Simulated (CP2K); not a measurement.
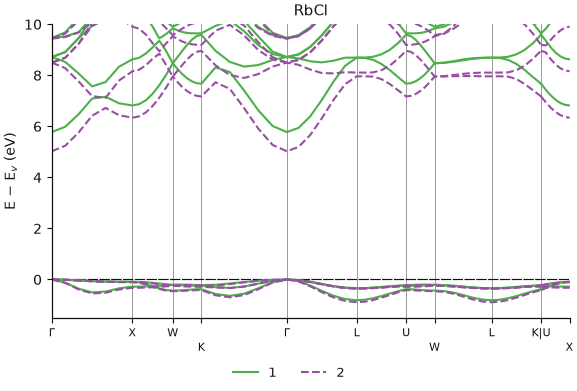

Band structures of rocksalt RbCl, space group Fm-3m, 2 atoms in the primitive cell (cubic a = 6.548 Å), by two methods on the same cell. Each is counted from its own valence-band top.

**Which curve is which? The methods: PBE, TB-mBJ.**

1 is TB-mBJ; 2 is PBE. TB-mBJ gives a gap of 5.78 eV along the path and PBE gives a gap of 5.02 eV along the path.

Settings. TB-mBJ: POTENTIAL_UZH Rb GTH-PBE-q9, Cl GTH-PBE-q7; TZVP-MOLOPT-PBE-GTH basis, no spin polarisation, no spin-orbit coupling, 7×7×7 k mesh, Fermi-Dirac smearing of 0.026 eV (CP2K). PBE: POTENTIAL_UZH Rb GTH-PBE-q9, Cl GTH-PBE-q7; TZVP-MOLOPT-PBE-GTH basis, no spin polarisation, no spin-orbit coupling, 7×7×7 k mesh, Fermi-Dirac smearing of 0.05 eV (CP2K).

Bands are joined in order of energy. The basis of atomic orbitals isn't converged, which shifts gaps and empty levels. TB-mBJ: this is a model potential without an energy functional, so only levels have meaning. TB-mBJ: the potentials were made for another functional. TB-mBJ: with pseudopotentials the parameter c of TB-mBJ lacks the core density, which can leave the gap too small. LDA, GGA and most meta-GGA functionals understate gaps.

Wall times with 2 atoms in the input: PBE band structure, 27 s on one thread of Arm Neoverse V1; TB-mBJ band structure, 86 s on one thread of Arm Neoverse V2. Launch command: `OMP_NUM_THREADS=1 cp2k.psmp -i rbcl_bands.inp -o rbcl_bands.out`. Each time covers all that its run computed. The hosts were shared, so the times are rough.
